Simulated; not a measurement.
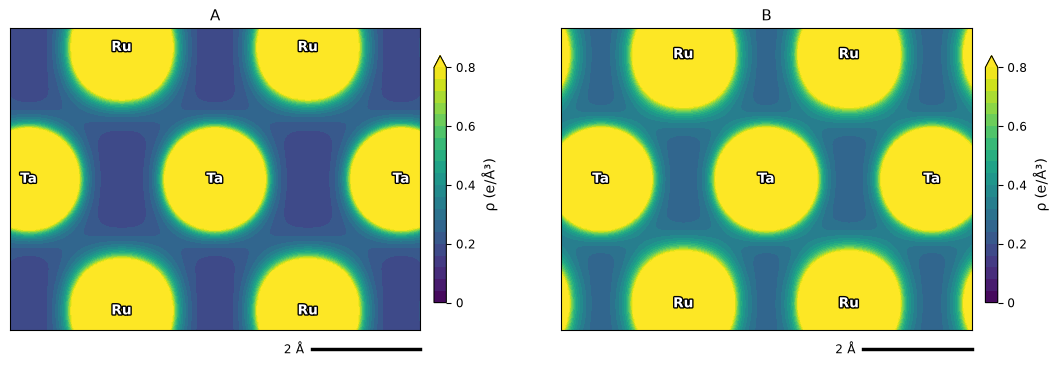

TaRu. The valence pseudo-density of two cells that differ in size and shape, on the (101̄) plane of each (indices in the axes of the calculation cell), at one length scale and on one colour scale; one has 16.1 and the other 20.4 Å³ an atom.

Computed without spin polarisation.

Theory: DFT PBEsol, scalar-relativistic, plane waves, PAW.

The density is the valence pseudo-density of a PAW calculation; it isn't the true density close to the nuclei.

**Which panel shows the smaller cell, and what does the compression change?**

Panel B is the smaller cell, by 21 % in volume. From the larger cell to the smaller, Ta–Ru goes from 2.98 to 2.76 Å, and the density at its midpoint from 0.25 to 0.35 e/Å³; the pressure goes from −41 to −10 GPa.

Of two timed runs behind this (PBEsol single point; inputs of 2 atoms), the shorter took 2.5 s of wall time and the longer 5 s, on one thread of AMD EPYC 9R45 (Zen 5). The hosts were shared, and the program was a development build.
